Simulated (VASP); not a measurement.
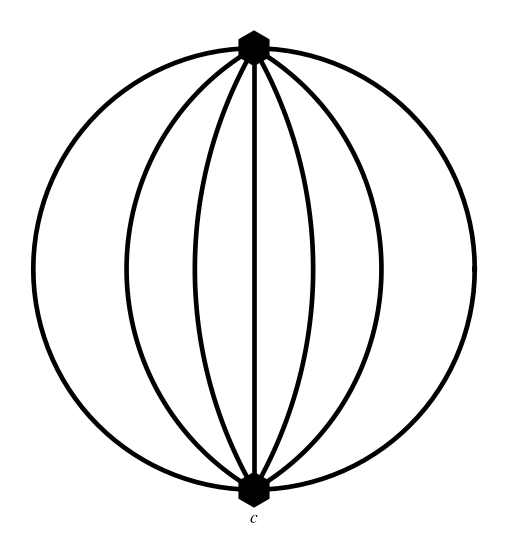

Stereographic projection: heavy lines are mirror planes (a heavy rim: a mirror in the plane of the page); lens, triangle, square and hexagon are 2-, 3-, 4- and 6-fold axes, a lens in an open square is −4, a triangle in an open hexagon −6; thin dashed diameters join the ends of axes that lie in the page; a small open circle marks inversion. The b axis points at the viewer. Computed from the symmetry operations of a computed or model structure of composition InAs.

Identify the point group and its elements.

Answer. 6mm (C6v), order 12, hexagonal system: one sixfold axis, six mirror planes.

Which physical properties does it allow?

Answer. It is not centrosymmetric; polar, so pyroelectricity and piezoelectricity are allowed; it is not chiral.

Cost: the PBE cell relaxation behind this (4 atoms in its input) needed 40 s on one MPI rank of Intel Xeon 6975P-C (Granite Rapids). Launch command: `mpirun -np 1 vasp_std > vasp.out`. The host was shared, so the time is rough.
